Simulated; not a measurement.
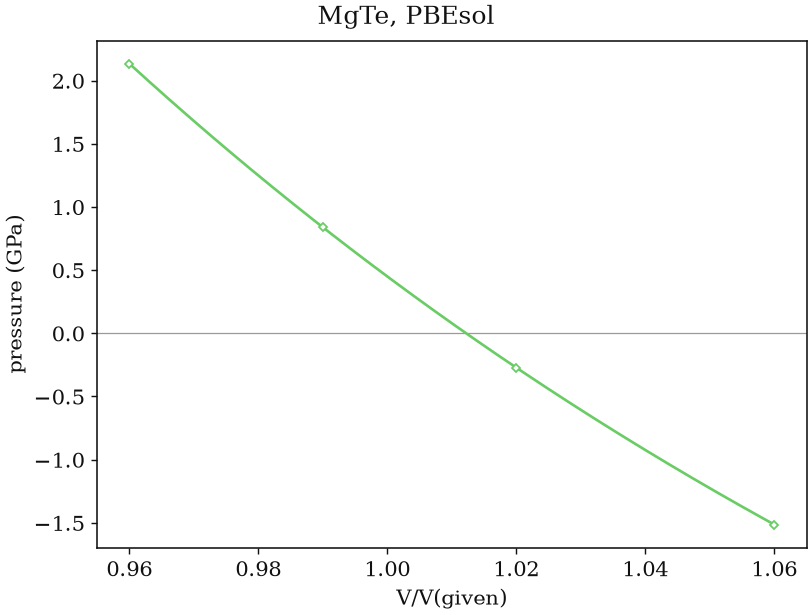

**Figure.** Pressure against V/V(given) for MgTe, space group P6_3mc (No. 186).

V(given) is 33.00 Å³/atom.

The pressure falls from 2.134 GPa at V/V(given) 0.96 to −1.514 GPa at 1.06, and changes sign near 1.01.

Calculation: periodic Kohn-Sham DFT of a crystal at fixed atoms, scaled to the stated factor times the given cell; pressure positive in compression. Level: PBEsol.

- method: frozen-core PAW
- relativity: scalar
- k mesh: 9×9×5
- occupations: Fermi–Dirac
- smearing width: 0.03 eV
- wave cutoff: 420 eV
- PAW set: soft_2

Cell as given: a = 4.540 Å, b = 4.540 Å, c = 7.395 Å, α = 90.00°, β = 90.00°, γ = 120.00°; 4 atoms.

Limits of the calculation: PAW files made with PBE; field gradient without spin-orbit coupling on heavy atoms; no spin-orbit coupling on heavy atoms; shape and atomic fractions are frozen while scaling, which makes layered, chain and framework solids too stiff.

Cost: 4 timed runs behind this (inputs of 4 atoms) took 6.2 to 9.4 s of wall time each, on one thread of Intel Xeon 6975P-C (Granite Rapids). The hosts were shared, and the program was a development build.
